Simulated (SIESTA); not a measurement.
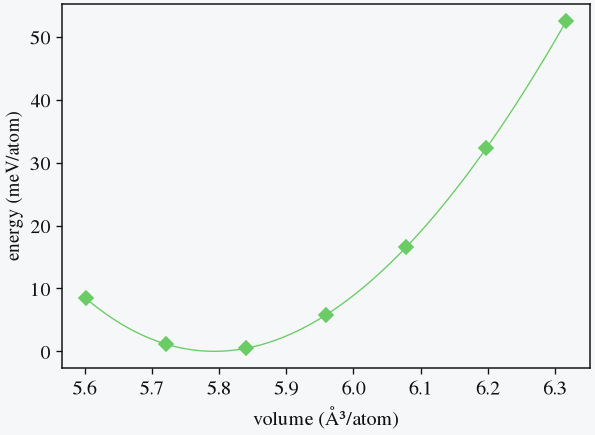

The plot gives the computed energy against volume for BN, space group F-43m (No. 216).

Cell as given: a = 2.564 Å, b = 2.564 Å, c = 2.564 Å, α = 60.00°, β = 60.00°, γ = 60.00°; 2 atoms.

How it was computed, with SIESTA 5.4.2: DFT in numerical atomic orbitals with pseudopotentials, no spin polarisation; energies at scaled volumes of the given cell, shape and fractions fixed, counted from the fit's minimum, third-order Birch-Murnaghan fit. Level: LDA.

k mesh 13×13×13; occupations Fermi–Dirac; smearing width 0.05 eV; potentials PseudoDojo 0.4 standard, converted to PSML, two zetas on semicore shells; program settings basis DZP, mesh cutoff 800 Ry.

This calculation gives: equilibrium volume 5.79 Å³/atom and bulk modulus 406 GPa.

Now the level changes from LDA to PBE. Predict the effect.

The equilibrium volume rises from 5.79 to 6.00 Å³/atom (+3.6 %) and the bulk modulus falls from 406 to 380 GPa (−6.4 %). As usual, the local density approximation binds more tightly than this gradient-corrected functional.

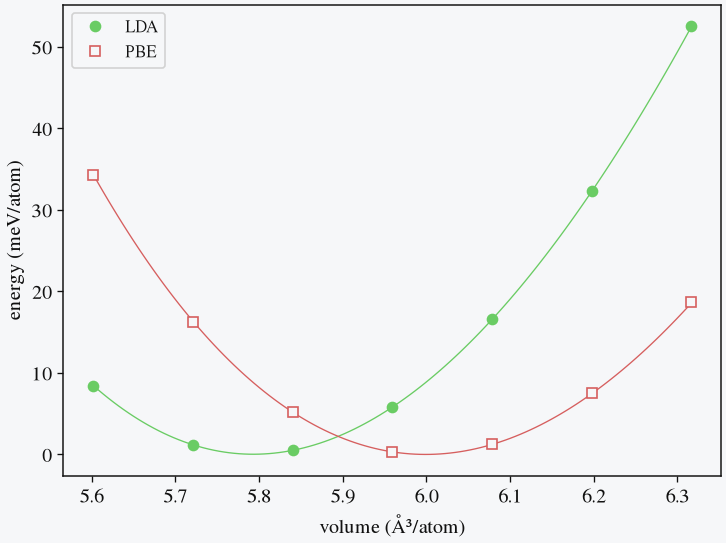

The two results together.

For both, limits of the calculation: mulliken charges of long orbitals.

V0 and the bulk modulus come from third-order Birch–Murnaghan fits.

Wall-clock times with 2 atoms in the input: LDA single point (7 runs), 94 s to 2.2 min each; PBE single point (7 runs), 3.8 to 4.7 min each; LDA equation of state, 13 min; PBE equation of state, 30 min. They ran on one thread of Intel Xeon Platinum 8488C (Sapphire Rapids) or Intel Xeon at 2.5 GHz (Skylake/Cascade Lake). This isn't a like-for-like benchmark. The hosts were shared with other jobs.
